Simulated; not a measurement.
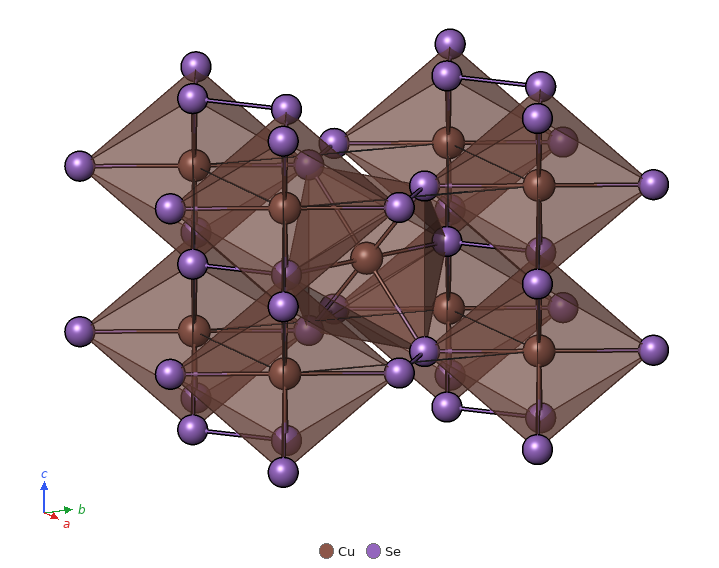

View slightly off an axis, drawn as a polyhedral model. The lines enclose the conventional unit cell; boundary atoms appear with their images. Some atoms of the next cells are drawn as well. Cell: a = 4.98 Å, b = 6.10 Å, c = 3.72 Å, α = 90.00°, β = 90.00°, γ = 90.00°.

Origin of the cell: a measured structure from the Crystallography Open Database. Earlier steps of the study, as a rule a relaxation of our own, may have changed the cell and positions, so they can lie some per cent off the listed ones. It was run through an electronic-structure code as a DFT input.

Notes on the structure:

The formula is CuSe2. The atoms follow space group Pnnm (No. 58); the Bravais lattice is primitive orthorhombic. In the cell are 2 Cu, 4 Se, which makes 2 formula units. The polyhedra are CuSe6 octahedra; they share corners and edges. The Cu atoms are each bonded to six Se in an octahedral arrangement at about 2.5 Å. Se is coordinated by three Cu and one Se in a distorted tetrahedral arrangement (about 2.5 Å to Cu, 2.4 Å to Se). The bonds build a three-dimensional framework.

Level of theory and settings: unnamed code, DFT PBEsol, scalar-relativistic, plane waves, PAW, plane-wave cutoff 420 eV, an 8×6×10 k-point grid, Gaussian smearing of 0.1 eV, no spin polarisation.

How large a gap does the method give, if there is one?

No gap: in this calculation bands cross the Fermi level.

List the Bader charges.

Cu +0.41 e; Se -0.20 e.

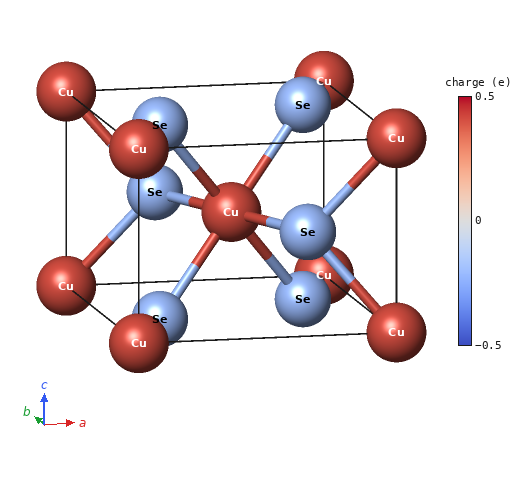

The atoms coloured by those charges. The run's cell of 6 atoms is drawn.

Does this geometry sit at a stationary point of the energy?

Yes. All forces vanish to within 0.01 eV/Å. The pressure is 0.0 GPa, close to zero.

Run time: a run of the PBEsol single point behind this (6 atoms in its input) took 3.8 min of wall time on one thread of Arm Neoverse V2, with a peak memory of 1.3 GiB. Command: `dft run input.yaml --threads 1 --pin off --max-ram 2560MiB --backend cpu --events-out ev --progress --plain --runs-dir out`. The host was shared, and the program was a development build.
